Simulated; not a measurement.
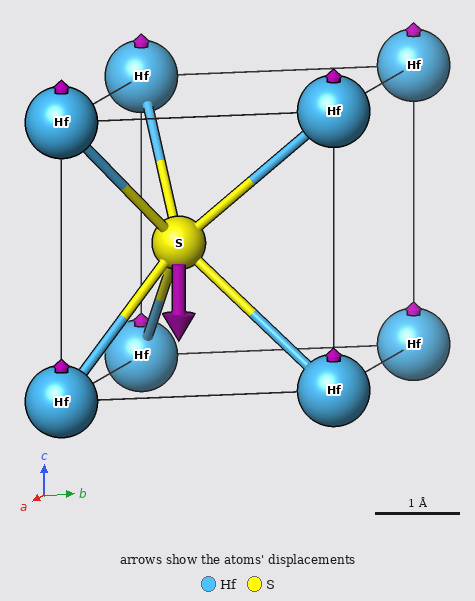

The lowest optical mode of a crystal of HfS, space group P-6m2 (No. 187), at the zone centre. The purple arrows give the relative displacements of the atoms. The picture is a ball-and-stick view of the cell of the calculation, seen slightly off an axis.

All numbers below come from DFT LDA, scalar-relativistic, plane waves, PAW. Set-up: plane-wave cutoff 420 eV; k-point mesh 12 × 12 × 12; occupations fermi dirac; smearing width 0.15 eV; no spin polarisation.

The frequencies depend somewhat on the k-mesh and the smearing.

**Is this crystal at a minimum with respect to the drawn distortion?**

Yes: this softest mode has a real frequency, and so have all others here. That speaks for this wave vector alone: the rest of the zone isn't judged here. This is the A₂″ mode at 320 cm⁻¹, the lowest optical level, infrared-active by symmetry. The S sublattice moves against the Hf sublattice, along c; the kinetic energy is shared as S 85 %, Hf 15 %. In this calculation the crystal has no gap, so free carriers would screen its infrared response.

A run of the LDA phonon calculation behind this took 28 s of wall time on one thread of AMD EPYC 9R45 (Zen 5), with a peak memory of 0.93 GiB. Launch command: `dft run input.yaml --threads 1 --pin off --max-ram 3072MiB --backend cpu --events-out ev --progress --plain --runs-dir out`. The host was shared, and the program was a development build.
